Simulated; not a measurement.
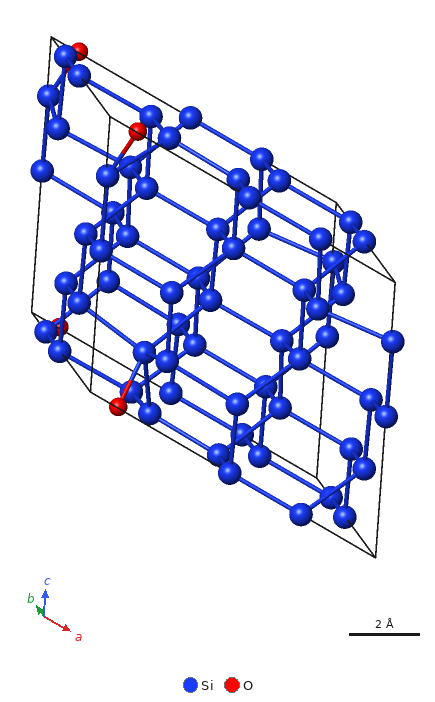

*The structure as given in the input (ball-and-stick view of the cell of the calculation, seen slightly off an axis).*

## Run report: Si$_{32}$O, nudged elastic band (part 1 of 3)

- system: Si$_{32}$O (defect cell, 33 atoms in the cell)
- method: DFT PBE, scalar-relativistic, plane waves, PAW, no spin polarisation

The structure derives from an entry of the Crystallography Open Database.

The program's output
```
Warning: neb: disabling space-group detection — the band's intermediate images generally break the endpoint symmetry, so no spatial operation reduces the k-mesh or symmetrises the density, except that a semilocal band can use its path's symmetry ahead of convergence; time reversal is kept, so that k and −k are solved as one point where they differ and the mesh holds both, and exact exchange and, on two spinor components, a DFT+U term hold to it where the run has them: on two components no moment then forms, and a state that bears one, which a typed moment (crystal.atoms[].spin; refused beside efield: under a hybrid functional) reaches, can lie lower, under hf by electronvolts; crystal.symmetry.detect: false (a key that needs symmetry detection or time reversal refuses this as the deck is read) with time_reversal: false beside it drops time reversal too
Engine: dft, x86_64-unknown-linux-gnu
Pseudopotentials: kind: paw
Pseudopotential: Si, paw, valence charge 4, recommended cutoff 420 eV (normal), Si.paw
Pseudopotential: O, paw, valence charge 6, recommended cutoff 420 eV (normal), O.paw
Functional definition: PBE
  parameter kappa = 0.804
  parameter beta = 0.06672455060314922
  exchange = pbe_x(kappa = kappa, mu = beta*pi^2/3)
  correlation = pbe_c(beta = beta)
parallel-image band execution: 2 concurrent image workers
NEB image 0
Crystal: 33 atoms, lattice volume = 654.553 Å³
Basis set: ecut = 420 eV, 12839 PW (Γ), exchange–correlation on 128×128×128 points (8 copies of the dense FFT grid, shifted against one another)
Bands: 100, of which v1, the nominal top of the filled ones, is band 67 counted from 1 (66 counted from 0)
Symmetry: 1 space group operations
k-points: 4 of 8 (time reversal used)
Non-local potential: Si, projectors of the file, l = 0: 2, l = 1: 2, l = 2: 2
Non-local potential: O, projectors of the file, l = 0: 2, l = 1: 2, l = 2: 1
PAW form: soft (Blöchl's): semilocal exchange-correlation on the pseudo side does not see the compensation charge
PAW one-centre angular grid: Si, 110 points (default); XC on 64 Gauss nodes
PAW one-centre angular grid: O, 110 points (default); XC on 64 Gauss nodes
Initial density: superposition of atomic densities (neutral atoms: chi_scale 0, normalization atom), corrected by the library's trained network
Initial wavefunctions: pseudopotential atomic-orbital guess
Functional: x = pbe(κ = 0.804, μ = 0.2195149727645171), c = pbe(β = 0.06672455060314922)
SCF iter   1: F=—  HF=-20910.399582 eV  |F-HF|=—  |Δ(HF+E_count)|=         —  Δρ=3.81e-3  dr2=2.53e-1  ethr=1.77e-3  ⟨swp⟩=6.2  Hψ=1888  notcnv=0  defer=55
preconditioner: auto → Resta (q_TF=auto, 2.095 Å⁻¹)  ε∞=5.5  [insulator: Δε(μ)=0.142 eV  Ē_g=7.818 eV  σ=0.020 eV  W_gap=1.00  n_scr=86 (ndim 8)  ℏωp=16.7 eV  f_vac=0.000  D(μ)=0.00/eV (n_scr^D=0)  ε∞_Penn≈5.5]
SCF iter   2: F=—  HF=-20910.361969 eV  |F-HF|=—  |Δ(HF+E_count)|=   3.76e-2  Δρ=1.73e-3  dr2=5.11e-2  ethr=1.89e-4  ⟨swp⟩=2.0  Hψ=464  notcnv=0  defer=94
SCF iter   3: F=—  HF=-20910.352364 eV  |F-HF|=—  |Δ(HF+E_count)|=   9.60e-3  Δρ=3.52e-4  dr2=1.17e-3  ethr=3.81e-5  ⟨swp⟩=3.0  Hψ=497  notcnv=0  defer=101
SCF iter   4: F=—  HF=-20910.352442 eV  |F-HF|=—  |Δ(HF+E_count)|=   7.77e-5  Δρ=1.22e-4  dr2=1.03e-4  ethr=8.76e-7  ⟨swp⟩=2.0  Hψ=567  notcnv=0  defer=101
SCF iter   5: F=—  HF=-20910.352484 eV  |F-HF|=—  |Δ(HF+E_count)|=   4.27e-5  Δρ=2.98e-5  dr2=6.95e-6  ethr=7.67e-8  ⟨swp⟩=2.0  Hψ=567  notcnv=0  defer=101
SCF iter   6: F=—  HF=-20910.352431 eV  |F-HF|=—  |Δ(HF+E_count)|=   5.33e-5  Δρ=6.82e-6  dr2=3.67e-7  ethr=5.19e-9  ⟨swp⟩=2.0  Hψ=668  notcnv=0  defer=101
SCF iter   7: F=-20910.352432 eV  HF=-20910.352432 eV  |F-HF|=1.40e-8  |Δ(HF+E_count)|=   5.58e-7  Δρ=1.31e-6  dr2=1.30e-8  ethr=7.46e-11  ⟨swp⟩=4.0  Hψ=1216  notcnv=0
SCF 1 converged in 7 iterations: F = -20910.352432 eV  dr2 = 1.30e-8
  greatest PAW one-centre occupation: 0.878 electrons in one spin orbital (limit 2), on the O atom at site 32 (counted from 0), in its partial waves of l = 0
NSCF: frozen V_eff on 4 k-points
NEB image 6
SCF iter   1: F=—  HF=-20910.399630 eV  |F-HF|=—  |Δ(HF+E_count)|=         —  Δρ=3.81e-3  dr2=2.53e-1  ethr=1.77e-3  ⟨swp⟩=6.2  Hψ=1887  notcnv=0  defer=53
SCF iter   2: F=—  HF=-20910.361969 eV  |F-HF|=—  |Δ(HF+E_count)|=   3.77e-2  Δρ=1.73e-3  dr2=5.11e-2  ethr=1.89e-4  ⟨swp⟩=2.0  Hψ=464  notcnv=0  defer=94
SCF iter   3: F=—  HF=-20910.352357 eV  |F-HF|=—  |Δ(HF+E_count)|=   9.61e-3  Δρ=3.51e-4  dr2=1.16e-3  ethr=3.81e-5  ⟨swp⟩=3.0  Hψ=497  notcnv=0  defer=101
SCF iter   4: F=—  HF=-20910.352433 eV  |F-HF|=—  |Δ(HF+E_count)|=   7.57e-5  Δρ=1.21e-4  dr2=1.02e-4  ethr=8.68e-7  ⟨swp⟩=2.0  Hψ=567  notcnv=0  defer=101
SCF iter   5: F=—  HF=-20910.352487 eV  |F-HF|=—  |Δ(HF+E_count)|=   5.40e-5  Δρ=2.99e-5  dr2=6.96e-6  ethr=7.59e-8  ⟨swp⟩=2.0  Hψ=567  notcnv=0  defer=101
SCF iter   6: F=—  HF=-20910.352431 eV  |F-HF|=—  |Δ(HF+E_count)|=   5.59e-5  Δρ=6.81e-6  dr2=3.65e-7  ethr=5.19e-9  ⟨swp⟩=2.0  Hψ=668  notcnv=0  defer=101
SCF iter   7: F=-20910.352432 eV  HF=-20910.352432 eV  |F-HF|=1.38e-8  |Δ(HF+E_count)|=   5.55e-7  Δρ=1.31e-6  dr2=1.29e-8  ethr=7.46e-11  ⟨swp⟩=4.0  Hψ=1216  notcnv=0
SCF 2 converged in 7 iterations: F = -20910.352432 eV  dr2 = 1.29e-8
[... from here on the iterations of each SCF are left out, up to the last one ...]
NSCF: frozen V_eff on 4 k-points
NEB end point (image 0): max|allowed force component| = 1.116e-2 eV/Å (the criterion of neb.relax_end_points is 1.000e-2)
NEB end point (image 6): max|allowed force component| = 1.116e-2 eV/Å (the criterion of neb.relax_end_points is 1.000e-2)
NEB image 1
preconditioner: auto → Resta (q_TF=auto, 2.095 Å⁻¹)  ε∞=5.6  [insulator: Δε(μ)=0.110 eV  Ē_g=7.813 eV  σ=0.020 eV  W_gap=1.00  n_scr=86 (ndim 8)  ℏωp=16.7 eV  f_vac=0.000  D(μ)=0.01/eV (n_scr^D=0)  ε∞_Penn≈5.6]
SCF 3 converged in 8 iterations: F = -20910.274064 eV  dr2 = 2.64e-9
NEB image 2
preconditioner: auto → Resta (q_TF=auto, 2.095 Å⁻¹)  ε∞=5.6  [insulator: Δε(μ)=0.082 eV  Ē_g=7.812 eV  σ=0.020 eV  W_gap=1.00  n_scr=86 (ndim 8)  ℏωp=16.7 eV  f_vac=0.000  D(μ)=0.43/eV (n_scr^D=0)  ε∞_Penn≈5.6]
SCF 4 converged in 8 iterations: F = -20910.152961 eV  dr2 = 4.20e-9
NEB image 3
preconditioner: auto → Resta (q_TF=auto, 2.095 Å⁻¹)  ε∞=5.6  [insulator: Δε(μ)=0.079 eV  Ē_g=7.812 eV  σ=0.020 eV  W_gap=0.99  n_scr=86 (ndim 8)  ℏωp=16.7 eV  f_vac=0.000  D(μ)=0.57/eV (n_scr^D=0)  ε∞_Penn≈5.6]
SCF 5 converged in 7 iterations: F = -20910.101113 eV  dr2 = 6.61e-8
NEB image 4
SCF 6 converged in 8 iterations: F = -20910.152961 eV  dr2 = 4.20e-9
NEB image 5
SCF 7 converged in 8 iterations: F = -20910.274064 eV  dr2 = 2.63e-9
NEB iter   1: max|band force component| = 6.854e-1 eV/Å  barrier→ = 0.2513 eV  barrier← = 0.2513 eV  Δτ_max = 0.0595 Å  (53 SCF iters)
NEB image 1
Initial density: handed on by an earlier stage of this run
Initial wavefunctions: those handed on with the density
preconditioner: auto → Resta (q_TF=auto, 2.095 Å⁻¹)  ε∞=5.5  [insulator: Δε(μ)=0.087 eV  Ē_g=7.825 eV  σ=0.020 eV  W_gap=1.00  n_scr=86 (ndim 8)  ℏωp=16.7 eV  f_vac=0.000  D(μ)=0.26/eV (n_scr^D=0)  ε∞_Penn≈5.5]
SCF 8 converged in 6 iterations: F = -20910.299464 eV  dr2 = 3.76e-8
NEB image 2
preconditioner: auto → Resta (q_TF=auto, 2.095 Å⁻¹)  ε∞=5.5  [insulator: Δε(μ)=0.052 eV  Ē_g=7.825 eV  σ=0.020 eV  W_gap=0.93  n_scr=86 (ndim 8)  ℏωp=16.7 eV  f_vac=0.000  D(μ)=5.19/eV (n_scr^D=18)  ε∞_Penn≈5.5]
SCF 9 converged in 6 iterations: F = -20910.211181 eV  dr2 = 8.29e-8
NEB image 3
preconditioner: auto → Resta (q_TF=auto, 2.095 Å⁻¹)  ε∞=5.5  [insulator: Δε(μ)=0.055 eV  Ē_g=7.825 eV  σ=0.020 eV  W_gap=0.95  n_scr=86 (ndim 8)  ℏωp=16.7 eV  f_vac=0.000  D(μ)=4.37/eV (n_scr^D=12)  ε∞_Penn≈5.5]
SCF 10 converged in 6 iterations: F = -20910.171796 eV  dr2 = 2.68e-8
NEB image 4
SCF 11 converged in 6 iterations: F = -20910.211181 eV  dr2 = 8.28e-8
NEB image 5
SCF 12 converged in 6 iterations: F = -20910.299464 eV  dr2 = 3.75e-8
NEB iter   2: max|band force component| = 7.042e-1 eV/Å  barrier→ = 0.1806 eV  barrier← = 0.1806 eV  Δτ_max = 0.0299 Å  (30 SCF iters)
[... from here on the SCF iterations and repeated set-up lines of each step are left out, up to the last step ...]
NEB image 1
SCF 13 converged in 6 iterations: F = -20910.322424 eV  dr2 = 6.82e-8
NEB image 2
SCF 14 converged in 6 iterations: F = -20910.244932 eV  dr2 = 5.66e-8
NEB image 3
SCF 15 converged in 6 iterations: F = -20910.214130 eV  dr2 = 1.11e-8
NEB image 4
SCF 16 converged in 6 iterations: F = -20910.244632 eV  dr2 = 5.71e-8
NEB image 5
SCF 17 converged in 6 iterations: F = -20910.322423 eV  dr2 = 6.82e-8
NEB iter   3: max|band force component| = 7.399e-1 eV/Å  barrier→ = 0.1383 eV  barrier← = 0.1383 eV  Δτ_max = 0.0602 Å  (30 SCF iters)
NEB image 1
SCF 18 converged in 7 iterations: F = -20910.359727 eV  dr2 = 3.20e-8
NEB image 2
SCF 19 converged in 7 iterations: F = -20910.333255 eV  dr2 = 4.56e-8
NEB image 3
SCF 20 converged in 7 iterations: F = -20910.294318 eV  dr2 = 8.30e-8
NEB image 4
SCF 21 converged in 7 iterations: F = -20910.337701 eV  dr2 = 4.23e-8
NEB image 5
SCF 22 converged in 7 iterations: F = -20910.361369 eV  dr2 = 2.34e-8
NEB iter   4: max|band force component| = 9.501e-1 eV/Å  barrier→ = 0.0581 eV  barrier← = 0.0581 eV  Δτ_max = 0.1235 Å  (35 SCF iters)
NEB image 1
SCF 23 converged in 7 iterations: F = -20910.506831 eV  dr2 = 2.58e-8
NEB image 2
SCF 24 converged in 8 iterations: F = -20910.510056 eV  dr2 = 8.70e-9
NEB image 3
SCF 25 converged in 7 iterations: F = -20910.561026 eV  dr2 = 6.38e-8
NEB image 4
SCF 26 converged in 7 iterations: F = -20910.519286 eV  dr2 = 7.19e-8
NEB image 5
SCF 27 converged in 7 iterations: F = -20910.477084 eV  dr2 = 5.75e-8
NEB iter   5: max|band force component| = 1.097e0 eV/Å  barrier→ = 0.0000 eV  barrier← = 0.0000 eV  Δτ_max = 0.0607 Å  (36 SCF iters)
NEB image 1
SCF 28 converged in 6 iterations: F = -20910.599639 eV  dr2 = 6.88e-8
NEB image 2
SCF 29 converged in 7 iterations: F = -20910.632023 eV  dr2 = 2.34e-8
NEB image 3
SCF 30 converged in 8 iterations: F = -20910.879813 eV  dr2 = 6.50e-9
NEB image 4
SCF 31 converged in 7 iterations: F = -20910.629002 eV  dr2 = 2.42e-8
NEB image 5
SCF 32 converged in 6 iterations: F = -20910.580736 eV  dr2 = 8.51e-8
NEB iter   6: max|band force component| = 1.588e0 eV/Å  barrier→ = 0.0000 eV  barrier← = 0.0000 eV  Δτ_max = 0.1240 Å  (34 SCF iters)
NEB image 1
SCF 33 converged in 8 iterations: F = -20910.948435 eV  dr2 = 2.03e-8
NEB image 2
SCF 34 converged in 8 iterations: F = -20910.796837 eV  dr2 = 8.87e-8
NEB image 3
SCF 35 converged in 8 iterations: F = -20911.460262 eV  dr2 = 9.62e-9
NEB image 4
SCF 36 converged in 8 iterations: F = -20910.904890 eV  dr2 = 2.48e-8
NEB image 5
SCF 37 converged in 8 iterations: F = -20910.952237 eV  dr2 = 1.78e-8
NEB iter   7: max|band force component| = 1.901e0 eV/Å  barrier→ = 0.0000 eV  barrier← = 0.0000 eV  Δτ_max = 0.1241 Å  (40 SCF iters)
NEB image 1
SCF 38 converged in 7 iterations: F = -20911.289328 eV  dr2 = 8.13e-8
NEB image 2
SCF 39 converged in 8 iterations: F = -20910.954687 eV  dr2 = 5.23e-8
NEB image 3
SCF 40 converged in 7 iterations: F = -20911.899575 eV  dr2 = 5.23e-8
NEB image 4
SCF 41 converged in 8 iterations: F = -20911.369394 eV  dr2 = 1.67e-8
NEB image 5
SCF 42 converged in 7 iterations: F = -20911.261839 eV  dr2 = 3.82e-8
NEB iter   8: max|band force component| = 1.982e0 eV/Å  barrier→ = 0.0000 eV  barrier← = 0.0000 eV  Δτ_max = 0.1258 Å  (37 SCF iters)
NEB image 1
SCF 43 converged in 7 iterations: F = -20911.210112 eV  dr2 = 3.84e-8
NEB image 2
SCF 44 converged in 8 iterations: F = -20911.441857 eV  dr2 = 2.00e-8
NEB image 3
SCF 45 converged in 7 iterations: F = -20912.468514 eV  dr2 = 6.64e-8
NEB image 4
SCF 46 converged in 7 iterations: F = -20911.829061 eV  dr2 = 8.65e-8
NEB image 5
SCF 47 converged in 7 iterations: F = -20911.593515 eV  dr2 = 2.37e-8
NEB iter   9: max|band force component| = 1.608e0 eV/Å  barrier→ = 0.0000 eV  barrier← = 0.0000 eV  Δτ_max = 0.1227 Å  (36 SCF iters)
NEB image 1
SCF 48 converged in 7 iterations: F = -20911.561766 eV  dr2 = 2.78e-8
NEB image 2
SCF 49 converged in 7 iterations: F = -20911.898363 eV  dr2 = 8.22e-8
NEB image 3
SCF 50 converged in 7 iterations: F = -20912.893219 eV  dr2 = 8.04e-8
NEB image 4
SCF 51 converged in 7 iterations: F = -20911.933198 eV  dr2 = 1.46e-8
NEB image 5
SCF 52 converged in 6 iterations: F = -20911.633451 eV  dr2 = 4.89e-8
NEB iter  10: max|band force component| = 9.392e-1 eV/Å  barrier→ = 0.0000 eV  barrier← = 0.0000 eV  Δτ_max = 0.2000 Å  (34 SCF iters)
NEB image 1
SCF 53 converged in 6 iterations: F = -20911.605022 eV  dr2 = 8.53e-8
NEB image 2
SCF 54 converged in 6 iterations: F = -20911.925130 eV  dr2 = 9.16e-8
NEB image 3
SCF 55 converged in 8 iterations: F = -20913.136243 eV  dr2 = 1.33e-8
NEB image 4
SCF 56 converged in 6 iterations: F = -20911.936943 eV  dr2 = 1.22e-8
NEB image 5
SCF 57 converged in 6 iterations: F = -20911.621376 eV  dr2 = 3.53e-8
NEB iter  11: max|band force component| = 1.098e0 eV/Å  barrier→ = 0.0000 eV  barrier← = 0.0000 eV  Δτ_max = 0.1004 Å  (32 SCF iters)
NEB image 1
SCF 58 converged in 6 iterations: F = -20911.704814 eV  dr2 = 5.69e-8
NEB image 2
SCF 59 converged in 6 iterations: F = -20911.999390 eV  dr2 = 9.71e-8
NEB image 3
SCF 60 converged in 7 iterations: F = -20913.190778 eV  dr2 = 2.45e-8
NEB image 4
SCF 61 converged in 6 iterations: F = -20911.985221 eV  dr2 = 1.19e-8
NEB image 5
SCF 62 converged in 6 iterations: F = -20911.683483 eV  dr2 = 1.28e-8
NEB iter  12: max|band force component| = 6.828e-1 eV/Å  barrier→ = 0.0000 eV  barrier← = 0.0000 eV  Δτ_max = 0.1002 Å  (31 SCF iters)
NEB image 1
SCF 63 converged in 6 iterations: F = -20911.787978 eV  dr2 = 2.68e-8
NEB image 2
SCF 64 converged in 6 iterations: F = -20912.067461 eV  dr2 = 2.25e-8
NEB image 3
SCF 65 converged in 7 iterations: F = -20913.219060 eV  dr2 = 1.44e-8
NEB image 4
SCF 66 converged in 6 iterations: F = -20912.070523 eV  dr2 = 4.12e-8
NEB image 5
SCF 67 converged in 6 iterations: F = -20911.794840 eV  dr2 = 4.40e-8
NEB iter  13: max|band force component| = 2.034e0 eV/Å  barrier→ = -1.4355 eV  barrier← = -1.4355 eV  CI = image 1  Δτ_max = 0.1976 Å  (31 SCF iters)
NEB image 1
SCF 68 converged in 7 iterations: F = -20910.951070 eV  dr2 = 2.86e-8
NEB image 2
SCF 69 converged in 7 iterations: F = -20912.242927 eV  dr2 = 5.82e-8
NEB image 3
SCF 70 converged in 7 iterations: F = -20913.220628 eV  dr2 = 4.74e-8
NEB image 4
SCF 71 converged in 6 iterations: F = -20912.130438 eV  dr2 = 2.00e-8
NEB image 5
SCF 72 converged in 6 iterations: F = -20911.872631 eV  dr2 = 2.19e-8
NEB iter  14: max|band force component| = 1.117e0 eV/Å  barrier→ = -0.5986 eV  barrier← = -0.5986 eV  CI = image 1  Δτ_max = 0.1961 Å  (33 SCF iters)
NEB image 1
SCF 73 converged in 8 iterations: F = -20910.607826 eV  dr2 = 3.56e-8
NEB image 2
SCF 74 converged in 7 iterations: F = -20912.426909 eV  dr2 = 5.24e-8
NEB image 3
SCF 75 converged in 7 iterations: F = -20913.146352 eV  dr2 = 7.55e-8
NEB image 4
SCF 76 converged in 7 iterations: F = -20911.836082 eV  dr2 = 2.50e-8
NEB image 5
SCF 77 converged in 7 iterations: F = -20911.510278 eV  dr2 = 2.19e-8
NEB iter  15: max|band force component| = 7.835e-1 eV/Å  barrier→ = -0.2554 eV  barrier← = -0.2554 eV  CI = image 1  Δτ_max = 0.2000 Å  (36 SCF iters)
NEB image 1
SCF 78 converged in 8 iterations: F = -20910.311788 eV  dr2 = 2.17e-8
NEB image 2
SCF 79 converged in 7 iterations: F = -20912.284430 eV  dr2 = 7.85e-9
NEB image 3
SCF 80 converged in 7 iterations: F = -20913.227135 eV  dr2 = 7.45e-8
NEB image 4
SCF 81 converged in 7 iterations: F = -20912.127324 eV  dr2 = 2.14e-8
NEB image 5
SCF 82 converged in 7 iterations: F = -20911.865696 eV  dr2 = 2.18e-8
NEB iter  16: max|band force component| = 9.318e-1 eV/Å  barrier→ = 0.0406 eV  barrier← = 0.0406 eV  CI = image 1  Δτ_max = 0.1008 Å  (36 SCF iters)
NEB image 1
SCF 83 converged in 7 iterations: F = -20910.437874 eV  dr2 = 5.67e-8
NEB image 2
SCF 84 converged in 7 iterations: F = -20912.357735 eV  dr2 = 1.09e-8
NEB image 3
SCF 85 converged in 6 iterations: F = -20913.223732 eV  dr2 = 4.16e-8
NEB image 4
SCF 86 converged in 5 iterations: F = -20912.095586 eV  dr2 = 6.98e-8
NEB image 5
SCF 87 converged in 5 iterations: F = -20911.821802 eV  dr2 = 9.36e-8
NEB iter  17: max|band force component| = 6.431e-1 eV/Å  barrier→ = -0.0854 eV  barrier← = -0.0854 eV  CI = image 1  Δτ_max = 0.1998 Å  (30 SCF iters)
NEB image 1
SCF 88 converged in 7 iterations: F = -20910.369384 eV  dr2 = 9.48e-8
NEB image 2
SCF 89 converged in 7 iterations: F = -20912.481965 eV  dr2 = 7.77e-9
NEB image 3
SCF 90 converged in 7 iterations: F = -20913.176731 eV  dr2 = 6.31e-8
NEB image 4
SCF 91 converged in 7 iterations: F = -20912.349181 eV  dr2 = 1.68e-8
NEB image 5
SCF 92 converged in 7 iterations: F = -20912.167976 eV  dr2 = 1.96e-8
NEB iter  18: max|band force component| = 1.245e0 eV/Å  barrier→ = -0.0170 eV  barrier← = -0.0170 eV  CI = image 1  Δτ_max = 0.1001 Å  (35 SCF iters)
NEB image 1
SCF 93 converged in 7 iterations: F = -20910.365007 eV  dr2 = 1.21e-8
NEB image 2
SCF 94 converged in 6 iterations: F = -20912.553685 eV  dr2 = 9.27e-8
NEB image 3
SCF 95 converged in 7 iterations: F = -20913.190018 eV  dr2 = 1.56e-8
NEB image 4
SCF 96 converged in 6 iterations: F = -20912.405214 eV  dr2 = 2.04e-8
NEB image 5
SCF 97 converged in 6 iterations: F = -20912.247148 eV  dr2 = 3.32e-8
NEB iter  19: max|band force component| = 9.580e-1 eV/Å  barrier→ = -0.0126 eV  barrier← = -0.0126 eV  CI = image 1  Δτ_max = 0.0988 Å  (32 SCF iters)
NEB image 1
SCF 98 converged in 7 iterations: F = -20910.351004 eV  dr2 = 1.22e-8
NEB image 2
SCF 99 converged in 7 iterations: F = -20912.274642 eV  dr2 = 1.80e-8
NEB image 3
SCF 100 converged in 7 iterations: F = -20913.215201 eV  dr2 = 2.66e-8
NEB image 4
SCF 101 converged in 5 iterations: F = -20912.369052 eV  dr2 = 9.53e-8
NEB image 5
SCF 102 converged in 6 iterations: F = -20912.199177 eV  dr2 = 1.04e-8
NEB iter  20: max|band force component| = 2.726e-1 eV/Å  barrier→ = 0.0014 eV  barrier← = 0.0014 eV  CI = image 1  Δτ_max = 0.1954 Å  (32 SCF iters)
NEB image 1
SCF 103 converged in 6 iterations: F = -20910.348898 eV  dr2 = 8.03e-8
NEB image 2
SCF 104 converged in 7 iterations: F = -20911.986907 eV  dr2 = 1.69e-8
NEB image 3
SCF 105 converged in 7 iterations: F = -20913.168149 eV  dr2 = 7.70e-8
NEB image 4
SCF 106 converged in 7 iterations: F = -20912.165461 eV  dr2 = 1.18e-8
NEB image 5
SCF 107 converged in 7 iterations: F = -20911.912501 eV  dr2 = 1.45e-8
NEB iter  21: max|band force component| = 7.457e-1 eV/Å  barrier→ = 0.0035 eV  barrier← = 0.0035 eV  CI = image 1  Δτ_max = 0.0997 Å  (34 SCF iters)
NEB image 1
SCF 108 converged in 6 iterations: F = -20910.351897 eV  dr2 = 1.16e-8
NEB image 2
SCF 109 converged in 6 iterations: F = -20911.898659 eV  dr2 = 7.84e-8
NEB image 3
SCF 110 converged in 7 iterations: F = -20913.192960 eV  dr2 = 2.23e-8
```

Timing: a run of the PBE path search behind this (33 atoms in its input) took 21 min of wall time on 4 threads of Intel Xeon Platinum 8375C (Ice Lake), with a peak memory of 2.3 GiB. Launch command: `dft run input.yaml --threads 4 --pin off --max-ram 10240MiB --backend cpu --events-out ev --progress --plain --runs-dir out`. The host was shared with other jobs. The program was a development build.
